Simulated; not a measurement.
SiO$_{2}$

Input file:

```
crystal:
  lattice:
    - [-2.37405, 2.37405, 3.744]
    - [2.37405, -2.37405, 3.744]
    - [2.37405, 2.37405, -3.744]
  atoms:
    - { symbol: Si, position: [0.0, 0.0, 0.0] }
    - { symbol: Si, position: [0.75, 0.25, 0.5] }
    - { symbol: O, position: [0.99838, 0.625, 0.87338] }
    - { symbol: O, position: [0.375, 0.24838, 0.37338] }
    - { symbol: O, position: [0.75162, 0.125, 0.12662] }
    - { symbol: O, position: [0.875, 0.00162, 0.62662] }
basis:
  ecutwfc: 600
kpoints:
  mp_grid: { grid: [8, 8, 8] }
hamiltonian:
  xc: r2scan
scf:
  occupations: { method: gaussian, width: 0.02 }
output:
  forces: true
  stress: true
  eigenvalues: true
  write_density: true
  write_potential: true
  elf: true
  volumetric_format: npy
```

Run with:

```sh
dft run input.yaml --threads 1 --pin off --max-ram 2560MiB --backend cpu --events-out ev --progress --plain --runs-dir out
```

Below, planes, directions and counts refer to the conventional cell (a = 4.75 Å, b = 4.75 Å, c = 7.49 Å, α = 90.00°, β = 90.00°, γ = 90.00°).

Space group I-42d.

Method: DFT r2SCAN, scalar-relativistic, plane waves, PAW.

In a PAW calculation such maps are meaningful between the atoms, not at the nuclei.

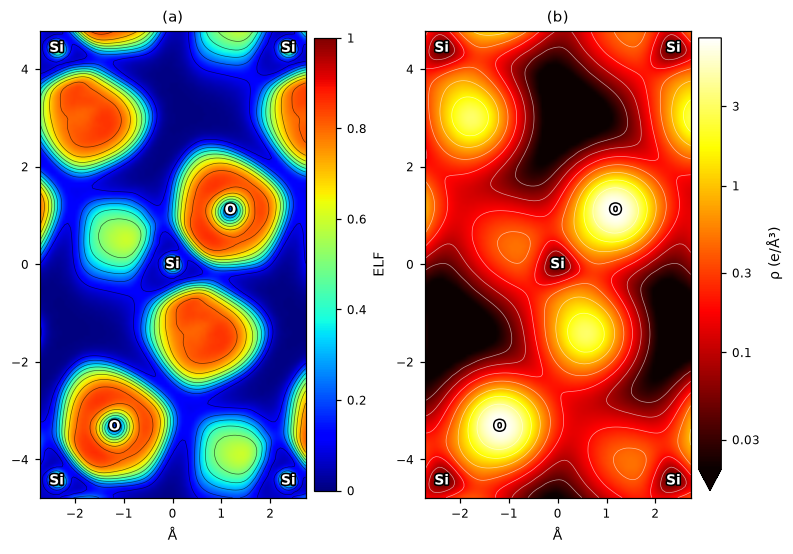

Figure 1. (a) electron localisation function; (b) valence pseudo-density on the (101̄) plane of the conventional cell.

Describe what can be read from this map.

Answer. Atoms in the plane: Si and O.
Atoms just off the plane (O, 0.5 Å away) can leave unmarked features too.
Si–O (1.62 Å): ρ is about 1.3 e/Å³ halfway; the ELF peaks at about 0.85 between the atoms; a short, strongly polar bond.
Between the atoms the lowest density in this plane is 0.006 e/Å³.
The ELF also peaks beside O, away from the bonds: lone-pair regions.

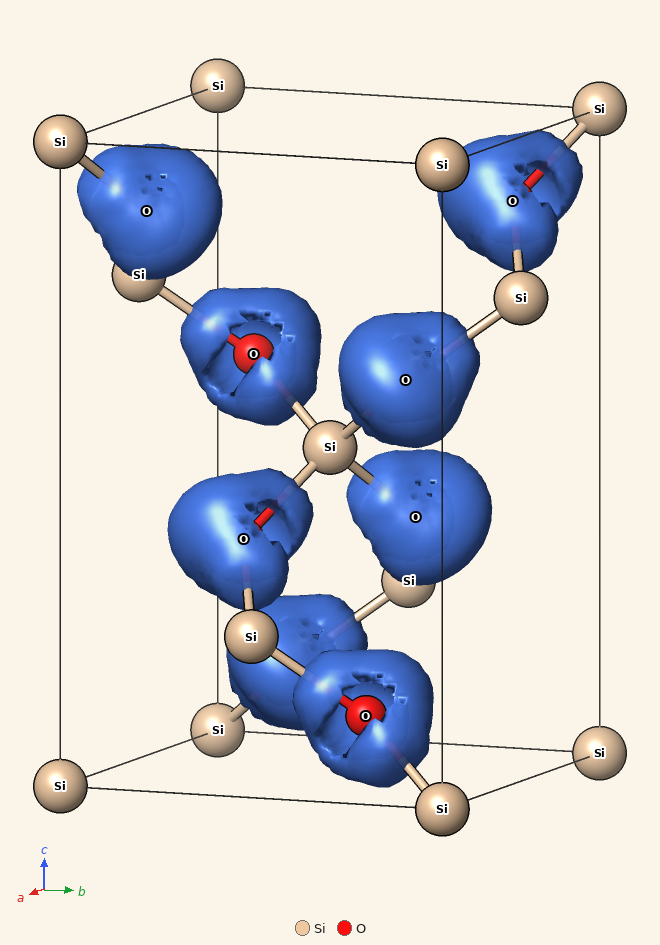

Figure 2. Isosurface of the ELF at 0.8 (blue), seen slightly off an axis. Only the valence region is drawn (cores and ρ < 0.01 e/Å³ removed). Sticks mark near contacts.

Describe the localisation domains.

Answer. The surface consists of eight regions on O in which the atom's valence shell and bonds are merged, counted in one cell of 12 atoms. Regions shared between cells count once.

Does the calculation give a band gap?

Answer. It is gapped, with a Kohn–Sham gap of 6.7 eV at the computed k-points (the band edges may lie off the mesh, which would make the gap smaller).

Time and hardware: the r2SCAN single point behind this (6 atoms in its input) took 20 s of wall time on one thread of Intel Xeon Platinum 8488C (Sapphire Rapids), with a peak memory of 0.79 GiB. The host was shared with other jobs. The program was a development build.
